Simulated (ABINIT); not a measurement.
# Al2O3: band-structure run (part 3 of 3)

Continued. System: Al2O3 (R3m, 5 atoms in the cell). Method: Kohn-Sham DFT of a periodic cell, r2SCAN, JTH PAW PBE v2.0, no spin polarisation (ABINIT 10.8.3); cutoff 761.92 eV, 8×8×8 k-mesh, fermi-dirac of 0.05 eV. The structure derives from a Materials Project entry.

Geometry of the input (Å; fractional positions):
```
1.5008  0.8665  5.7667
-1.5008  0.8665  5.7667
0.0000  -1.7330  5.7667
Al 0.3067  0.3067  0.3067
Al 0.8071  0.8071  0.8071
O  0.1935  0.1935  0.1935
O  0.4179  0.4179  0.4179
O  0.9718  0.9718  0.9718
```

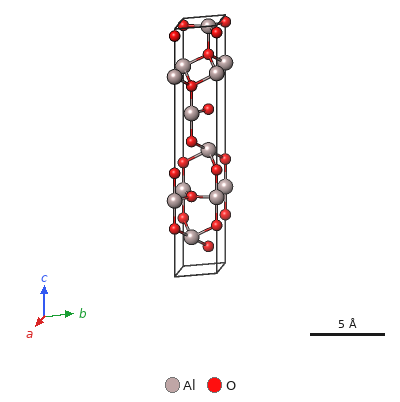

**Figure 1.** The input geometry (ball-and-stick view of the cell 3 times as large as that of the calculation, set on its symmetry axes, seen slightly off an axis). An atom can appear more than once, as a periodic image.

**Log, continued**
```
 -12.70204  -11.40003  -10.93211   -0.61489    1.07178    1.67102    2.14863    3.45851
   4.07187    4.68040    5.60722    5.91885   14.78168   16.09065   17.63676   19.36677
  20.45995   21.02386   22.32907   23.03890   23.25773   24.76937
 kpt#  11, nband= 22, wtk=  1.00000, kpt=  0.5000  0.0727 -0.0727 (reduced coord)
 -12.65915  -11.35756  -10.93849   -0.45621    1.00643    1.70169    1.98088    2.94516
   4.17208    4.91593    5.35833    5.85310   15.14822   16.56481   18.14292   19.03939
  20.42372   21.00609   22.17757   22.72897   23.29921   24.40650
 kpt#  12, nband= 22, wtk=  1.00000, kpt=  0.5000  0.1090 -0.1090 (reduced coord)
 -12.60403  -11.29063  -10.96206   -0.20127    0.72555    1.73712    1.97132    2.53910
   4.08983    5.01291    5.17752    5.81419   15.55654   17.15941   18.49972   18.96915
  20.33729   20.91480   22.09161   22.38095   23.24593   24.34277
 kpt#  13, nband= 22, wtk=  1.00000, kpt=  0.5000  0.1454 -0.1454 (reduced coord)
 -12.56009  -11.20420  -11.01788    0.13278    0.35320    1.59171    2.09555    2.48814
   3.82626    4.83688    5.25332    5.86587   15.81896   17.63655   18.24784   19.57138
  20.07547   20.66333   22.16407   22.35580   23.12027   24.33522
 kpt#  14, nband= 22, wtk=  1.00000, kpt=  0.5000  0.1817 -0.1817 (reduced coord)
 -12.55475  -11.14852  -11.07543    0.05175    0.53247    1.35309    2.34204    2.56943
   3.61138    4.58844    5.38774    5.97344   15.84893   17.77273   18.14175   19.73867
  19.81759   20.59894   22.17042   22.45375   23.23345   23.90867

== END DATASET(S) ==============================================================
================================================================================

 -outvars: echo values of variables after computation  --------
            acell      1.1378970099E+01  1.1378970099E+01  1.1378970099E+01 Bohr
           etotal1    -4.8885686513E+01
            fcart1     6.5484570793E-20  1.9187981875E-20 -1.2175124893E-05
                      -1.1726062345E-19 -9.6445256513E-20 -4.4412704337E-04
                      -1.0669567547E-19 -1.5950767674E-20  6.0877465339E-04
                       7.6112199704E-20 -1.7052358401E-20 -3.6473322825E-04
                       8.2359528414E-20  1.1026040071E-19  2.1226074312E-04
            rprim      2.4924775020E-01  1.4390325570E-01  9.5768857780E-01
                      -2.4924775020E-01  1.4390325570E-01  9.5768857780E-01
                       0.0000000000E+00 -2.8780651130E-01  9.5768857780E-01
           strten1    -7.4803139592E-06 -7.4803138144E-06 -2.5262844302E-05
                      -5.8365717311E-14  0.0000000000E+00  0.0000000000E+00
           xangst     -6.5577728062E-19  1.8470295880E-10  5.3066386076E+00
                       9.6810185981E-17  4.8597120833E-10  1.3962274214E+01
                       1.0818841823E-17  1.1651272282E-10  3.3474875616E+00
                      -8.4256001402E-17  2.5162363805E-10  7.2293116137E+00
                      -1.7213304081E-16  5.8518507480E-10  1.6812751551E+01
             xred      3.0673961000E-01  3.0673961000E-01  3.0673961000E-01
                       8.0706128000E-01  8.0706128000E-01  8.0706128000E-01
                       1.9349481000E-01  1.9349481000E-01  1.9349481000E-01
                       4.1787587000E-01  4.1787587000E-01  4.1787587000E-01
                       9.7182741000E-01  9.7182741000E-01  9.7182741000E-01
 Calculation completed.
```

**Summary**

| quantity | value |
| --- | --- |
| outcome | converged |
| space group (tolerance 0.01 Å) | R3m (160) |
| electrons treated | 24 |
| free energy | −1330.2473 eV |
| Fermi energy | 10.215 eV |
| gap on the k-point mesh | 5.08 eV |
| gap on the band path | 5.08 eV |
| pressure | 0.39 GPa |
| largest force (length of the vector) | 0.031 eV/Å |
| wall time | 16 min |
| peak memory | 0.4 GiB |
